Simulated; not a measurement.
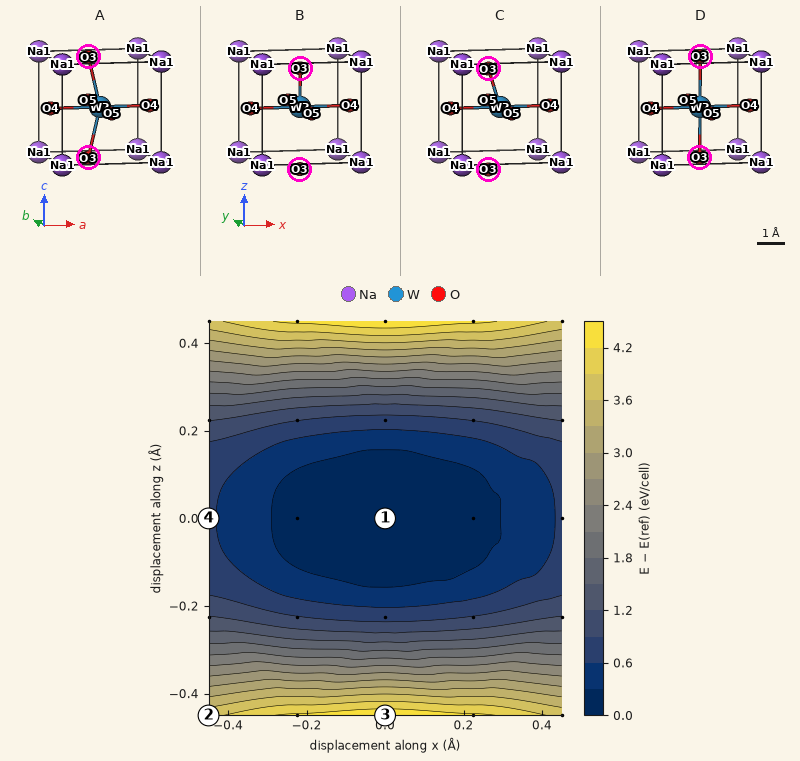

A crystal of NaWO3 (Pm-3m): O3 (one in each cell of 5 atoms) is moved over the plane of the Cartesian directions x and z, all else fixed. The map is interpolated between the computed points (dots). The frames are shuffled; each belongs to one numbered point. A ball-and-stick model of the cell of the calculation, seen nearly along the normal of the scanned plane, with a slight tilt. The ringed atoms are those of the scanned coordinates.

Computed with DFT PBEsol, scalar-relativistic, plane waves, PAW. (plane-wave cutoff 420 eV; k-point mesh 12 × 12 × 12; occupations gaussian; smearing width 0.15 eV; no spin polarisation). Energies (free energies at the smearing named) are counted from the cell as listed in its source, which wasn't relaxed.

Which frame belongs to which numbered point?

Answer. Point 1 is frame D, at (0.000, 0.000) and 0.00 eV/cell; 2 is frame C, at (−0.450, −0.450) and 3.82 eV/cell; 3 is frame B, at (0.000, −0.450) and 4.46 eV/cell; 4 is frame A, at (−0.450, 0.000) and 0.63 eV/cell. In pairs of (displacement along x (Å); displacement along z (Å)): the lowest computed point lies at (0.000, 0.000) (0.00 eV/cell), the highest at (0.000, −0.450), (0.000, 0.450) (4.46 eV/cell).  Over the ranges scanned the energy rises more along the second axis, the displacement along z.

Limits of the set-up: an odd number of electrons was run without spin polarisation, which fails if the electron would localise.

Cost: 9 of the runs behind this (PBEsol single point; inputs of 5 atoms) needed 9.7 to 97 s of wall time each (median 47 s), on one thread of Arm Neoverse V1. Launch command: `dft run input.yaml --threads 1 --pin off --max-ram 2560MiB --backend cpu --events-out ev --progress --plain --runs-dir out`. The hosts were shared, so the times are rough. The program was a development build.
